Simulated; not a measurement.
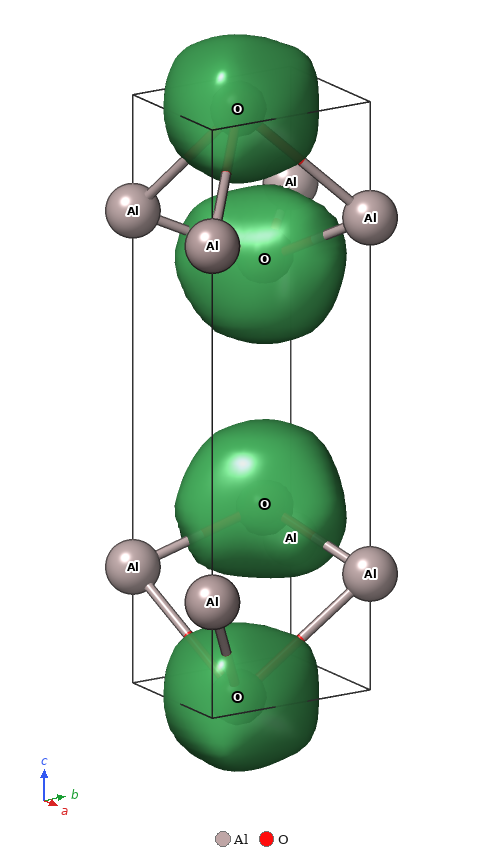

Figure 1: Al2O3. Isosurface of the ELF at 0.65 (green), seen slightly off an axis. Only the valence region is drawn (cores and ρ < 0.01 e/Å³ removed). Sticks mark near contacts.

Space group P-6m2; a cell that goes back to a database of computed crystals (as listed there, or changed since), not necessarily the ambient phase.

The calculation used an electronic-structure code, Kohn-Sham DFT of a periodic cell, BLYP with D4, built-in PAW.

Core electrons are frozen (PAW), and the valence fields are smoothed inside the atomic spheres.

> What do the ELF domains correspond to?

The ELF exceeds this value in two regions on O in which the atom's valence shell and bonds are merged and one region wrapped around O (its valence shell), counted in one cell of 5 atoms. Regions shared between cells count once. Profiles from the grid: Al–O (1.79 Å): the ELF peaks at about 0.85 in the valence shell of O, 0.7 Å from its nucleus, and is about 0.85 at the midpoint.

> Does the calculation give a band gap?

It is gapped, with a Kohn–Sham gap of 4.7 eV on the k-point mesh, an upper bound to the gap of this method.

Cost: a run of the BLYP+D4 cell relaxation behind this (5 atoms in its input) took 62 s on one thread of Intel Xeon at 2.3 GHz, with a peak memory of 0.38 GiB. Launch command: `dft run input.yaml --threads 1 --pin off --max-ram 3584MiB --backend cpu --events-out ev --progress --plain --runs-dir out`. The host was shared with other jobs. The program was a development build.
